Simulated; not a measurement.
Structure data:

```
Ni Si
1.0
     3.86849    0.00000    0.00000
    -1.93425    3.35021    0.00000
     0.00000    0.00000    4.91636
Ni Si
4 2
Direct
  0.66667 0.33333 0.25000
  0.33333 0.66667 0.75000
  0.00000 0.00000 0.00000
  0.00000 0.00000 0.50000
  0.66667 0.33333 0.75000
  0.33333 0.66667 0.25000
```

Summarise the structure in words.

Answer. Formula: SiNi2. The structure has P6_3/mmc (No. 194) symmetry and a primitive hexagonal lattice. This arrangement goes by the name Ni₂In type. It has 6 atoms to the cell (2 Si, 4 Ni). Each Si atom is coordinated by eleven Ni at 2.23 to 2.55 Å. Ni takes two kinds of site: 2d with six Ni and five Si (2.55 Å to Ni, 2.23 to 2.46 Å to Si); 2a with eight Ni and six Si (2.46 to 2.55 Å to Ni, 2.55 Å to Si). The bonds build a three-dimensional framework.

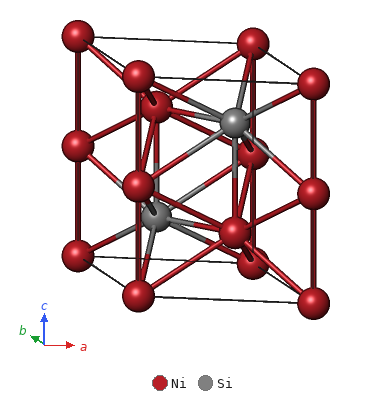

The crystal in a ball-and-stick representation, seen slightly off an axis. Thin lines show the conventional unit cell, with boundary atoms drawn in all their periodic places.

Provenance: a structure listed in the Materials Project, with elements exchanged, so it need not be a known form of the compound. A relaxation with DFT PBEsol, scalar-relativistic, plane waves, PAW gave the geometry drawn.

Run time: a run of the PBEsol cell relaxation behind this (6 atoms in its input) took 49 s of wall time on 2 threads of Intel Xeon Platinum 8488C (Sapphire Rapids), with a peak memory of 0.56 GiB. Command: `dft run input.yaml --threads 2 --pin off --max-ram 5120MiB --backend cpu --events-out ev --progress --plain --runs-dir out`. The host was shared, so the time is rough. The program was a development build.
